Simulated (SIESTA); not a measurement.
## Energy of Be2C along an even scaling of the cell

System: Be2C (Fm-3m, 3 atoms in the cell).
Method: Kohn-Sham DFT of a periodic cell, LDA, PseudoDojo 0.4 standard, converted to PSML, no spin polarisation (SIESTA 5.4.2).

The 7 runs differ only in the geometry, by an even scaling of the cell at fixed fractional positions. The structure derives from an entry of the Crystallography Open Database.

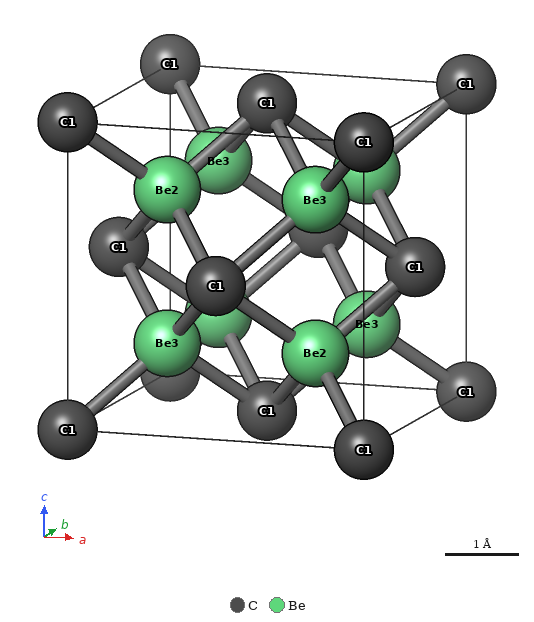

Figure 1. The structure of run 4 (ball-and-stick view of the cell 4 times as large as that of the calculation, set on its symmetry axes, seen slightly off an axis; atoms are numbered from 1 in the order of the input). An atom can appear more than once, as a periodic image.

## Input of run 4
```
SystemName                      Be2C
SystemLabel                     Be2C
NumberOfSpecies                 2
NumberOfAtoms                   3
%block ChemicalSpeciesLabel
  1   6 C
  2   4 Be
%endblock ChemicalSpeciesLabel

LatticeConstant                 1.0 Ang
%block LatticeVectors
     0.0000000000     2.1650000000     2.1650000000
     2.1650000000     0.0000000000     2.1650000000
     2.1650000000     2.1650000000     0.0000000000
%endblock LatticeVectors
AtomicCoordinatesFormat         Fractional
%block AtomicCoordinatesAndAtomicSpecies
     0.0000000000     0.0000000000     0.0000000000  1  C
     0.7500000000     0.7500000000     0.7500000000  2  Be
     0.2500000000     0.2500000000     0.2500000000  2  Be
%endblock AtomicCoordinatesAndAtomicSpecies

%block kgrid.MonkhorstPack
   11   0   0  0.0
    0  11   0  0.0
    0   0  11  0.0
%endblock kgrid.MonkhorstPack
XC.Functional                   LDA
XC.Authors                      PW92
PAO.BasisSize                   DZP
PAO.EnergyShift                 0.003 Ry
Mesh.Cutoff                     800 Ry
OccupationFunction              FD
ElectronicTemperature           0.05 eV
MaxSCFIterations                120
SCF.MustConverge                false
SCF.Mixer.Method                Pulay
SCF.Mixer.Weight                0.25
SCF.Mixer.History               8
SCF.DM.Tolerance                5.0e-05
SCF.H.Tolerance                 1.0e-03 eV
WriteForces                     true
Charge.Mulliken                 end
%block PAO.PolarizationScheme
  Be non-perturbative
%endblock PAO.PolarizationScheme
%block PAO.Basis
  Be 3
  n=1 0 2
    2.122 0.000
  n=2 0 2
    8.844 0.000
  n=2 1 1
    8.844
%endblock PAO.Basis
```

Command:
```bash
siesta Be2C.fdf > Be2C.out 2>&1
```

Run 3 differs from it as follows:
```diff
-     0.0000000000     2.1650000000     2.1650000000
-     2.1650000000     0.0000000000     2.1650000000
-     2.1650000000     2.1650000000     0.0000000000
+     0.0000000000     2.1504693608     2.1504693608
+     2.1504693608     0.0000000000     2.1504693608
+     2.1504693608     2.1504693608     0.0000000000
```

## Results, with one run withheld

```tsv
run	volume per atom (Å³)	free energy per atom, from the lowest run given (meV)	pressure (GPa)	gap on the mesh (eV)
1	6.359	3.84	6.85	1.15
2	6.495	0.00	2.32	1.17
3	6.630	?	?	?
4	6.765	3.16	−5.85	1.22
5	6.901	9.71	−9.61	1.24
6	7.036	19.29	−13.05	1.25
7	7.171	31.67	−16.25	1.26
```

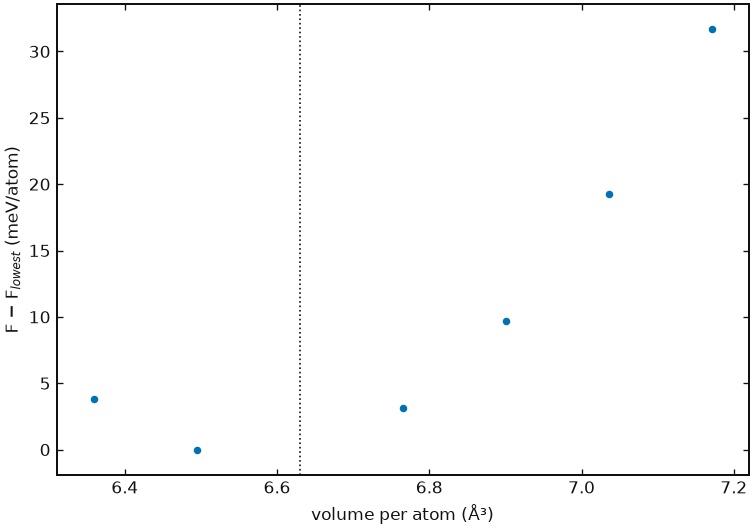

Figure 2. Free energy per atom of the runs given; the dotted line marks run 3.

Estimate the energy of run 3 from the others.

A cubic polynomial in V^(−2/3) (the Birch–Murnaghan form), fitted to the 6 runs given, misses them by at most 0.01 meV per atom. With x = V^(−2/3) − 0.27922 Å⁻², it reads F = 3.628 − 1412.5 x + 1.2282e+05 x² − 4.0305e+05 x³ (meV per atom). At run 3 it gives −0.14 meV per atom, and the run itself gives −0.15. The slope of the fit gives a pressure −dF/dV of −1.91 GPa there, and the run prints −1.92 GPa. The fit has its minimum at 6.568 Å³ per atom, where V d²F/dV² gives 204 GPa: the bulk modulus at this level, since symmetry fixes the shape and the positions. The gap on the mesh goes, without turning, from 1.15 eV in run 1 to 1.26 eV in run 7; run 3 has 1.20 eV. These are gaps of this functional on this mesh, which can miss the band edges; they aren't the measured gap.

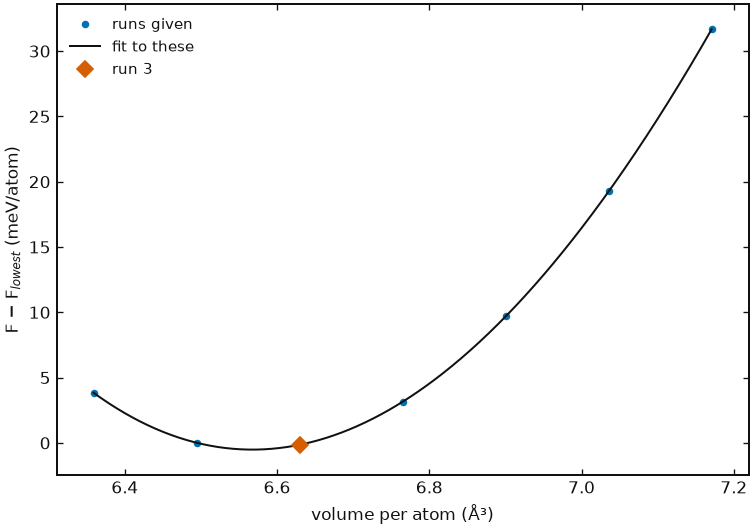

Figure 3. The fit and the withheld run.

## Some lines of the output (run 3)
```
[...]
outcell: Cell volume (Ang**3)        :     19.8898
stepf: Fermi-Dirac step function
siesta: Etot    =      -916.309237
siesta: FreeEng =      -916.309237
        iscf     Eharris(eV)        E_KS(eV)     FreeEng(eV)     dDmax    Ef(eV) dHmax(eV)
siesta: E_KS(eV) =             -916.8401
siesta: E_KS - E_eggbox =      -916.8401
siesta: Etot    =      -916.840075
siesta: FreeEng =      -916.840075
siesta:         Fermi =     -15.106132
siesta: Cell volume =         19.889771 Ang**3
    Orbital volume contribution        =           3.104724 eV
```

Notes: Points of doubt noted for this run: mulliken charges of long orbitals. With a small basis of atomic orbitals these values can differ much from converged plane-wave results.

Timing: 7 timed runs behind this (LDA single point; inputs of 3 atoms) needed 69 to 80 s of wall time each (median 75 s), on one thread of Intel Xeon 6975P-C (Granite Rapids). The hosts were shared with other jobs.
